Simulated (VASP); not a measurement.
System LiPd (space group P-6m2, No. 187); source of the atomic positions: coordinates from a relaxation with VASP Kohn-Sham DFT of a periodic cell, PW91, VASP PAW PBE potentials, gw, light in VASP.

```yaml
crystal:
  lattice:
    - [2.79788, 0.00000, 0.00000]
    - [-1.39894, 2.42303, 0.00000]
    - [0.00000, 0.00000, 4.15906]
  atoms:
    - { symbol: Pd, position: [0.00000, 0.00000, 0.50000] }
    - { symbol: Li, position: [0.66667, 0.33333, 0.00000] }
```

Describe the stacking along c, with columns A (0, 0), B (1/3, 2/3), C (2/3, 1/3) of the hexagonal mesh.

Li(C) – Pd(A) (two layers in 4.16 Å).

As equal spheres, CA: hexagonal close packing.

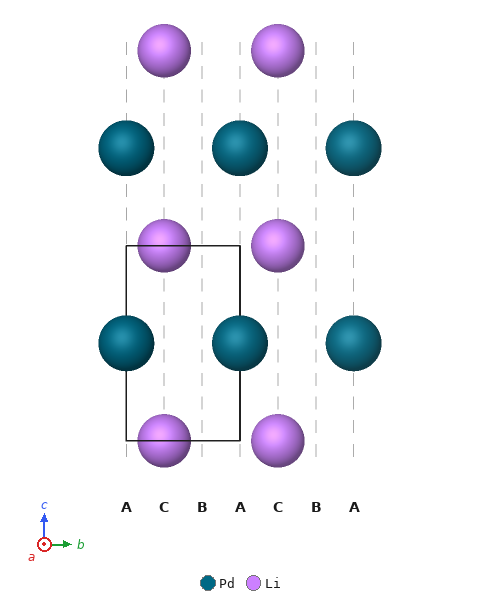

Projection along an edge of the hexagonal mesh, stacking direction c upwards. The dashed lines mark the three columns A (0, 0), B (1/3, 2/3) and C (2/3, 1/3). The sequence starts with the first layer at or above the cell's origin.

The PW91 cell relaxation behind this (2 atoms in its input) took 73 s of wall time on one MPI rank of Intel Xeon Platinum 8259CL (Skylake/Cascade Lake). The host was shared, so the time is rough.
